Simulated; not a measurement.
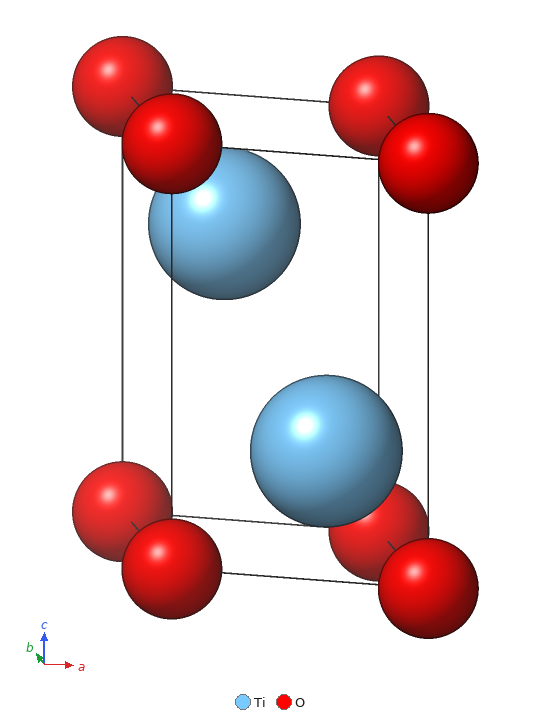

Spheres-only drawing of the structure, looking slightly off an axis. One simulation cell is outlined, and atoms on its boundary appear in each equivalent place.

```xyz
3
Lattice="2.9530 0.0000 0.0000 -1.4765 2.5573 0.0000 0.0000 0.0000 4.7237" Properties=species:S:1:pos:R:3 pbc="T T T"
Ti    1.4765    0.8524    1.2408
Ti    0.0000    1.7049    3.4829
O     2.9530    0.0000    0.0000
```

Computational set-up: DFT PBEsol, scalar-relativistic, plane waves, PAW, wavefunction cutoff 420 eV, k-mesh 18×18×10, Gaussian smearing of 0.1 eV, no spin polarisation.

State the Bader charges by element.

Answer. Ti +0.71 e; O -1.43 e.

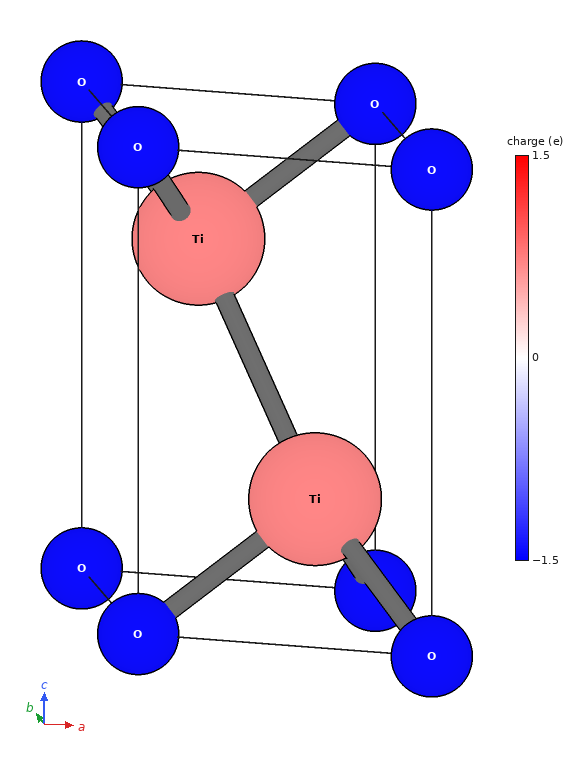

The atoms coloured by those charges.

It goes back to a structure as deposited in the Crystallography Open Database. Earlier steps of the study, as a rule a relaxation of our own, may have changed the cell and positions, so they can lie some per cent off the listed ones. A calculation with the program used it as input.

Timing: a run of the PBEsol single point behind this (3 atoms in its input) took 49 s of wall time on one thread of AMD EPYC 7R13 (Zen 3), with a peak memory of 0.74 GiB. The host was shared with other jobs. The program was a development build.
